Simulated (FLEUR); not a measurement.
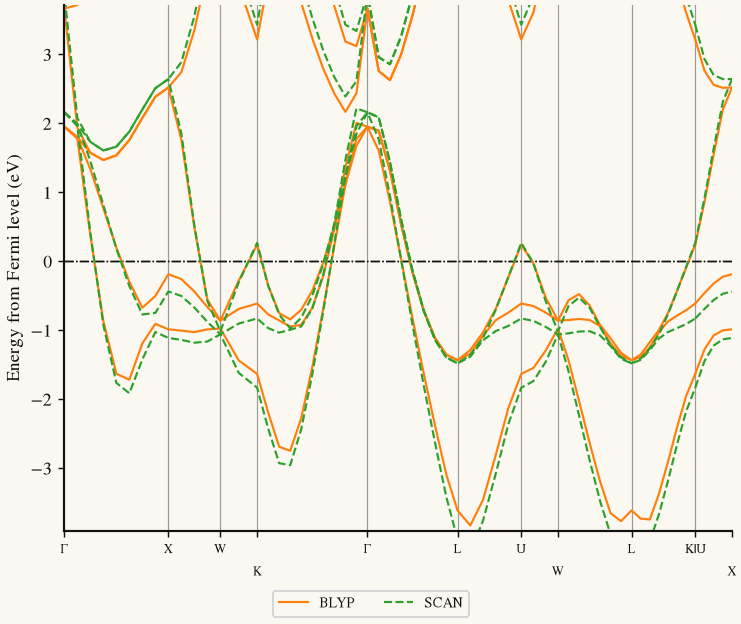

Band structures of rocksalt ZrB, space group Fm-3m (No. 225), 2 atoms in the primitive cell (cubic a = 4.650 Å), by two methods on the same cell. Each is counted from its own Fermi level.

How do the methods compare?

Answer. Both give a metal. Levels within 1 eV of the Fermi level in either run differ by 0.10 eV on average and by 0.25 eV at most (at X). Filled levels 1 to 5 eV under it lie 0.22 eV deeper on average in SCAN than in BLYP.

Settings. BLYP: all-electron, no spin polarisation, no spin-orbit coupling, 10×10×10 k mesh, Fermi-Dirac smearing of 0.05 eV (FLEUR MaX-R8.1 (later development tree)). SCAN: all-electron, no spin polarisation, no spin-orbit coupling, 10×10×10 k mesh, Fermi-Dirac smearing of 0.05 eV (FLEUR).

SCAN: the meta-GGA is that of a development version, with a GGA for the radial functions and cores and without core tails.

Wall time of the runs with 2 atoms in the input: BLYP band structure, 27 s on one thread of Arm Neoverse V2; SCAN band structure, 45 s on one thread of Arm Neoverse V1. The times give a sense of scale, and aren't a controlled comparison. The hosts were shared with other jobs, which can slow a run.
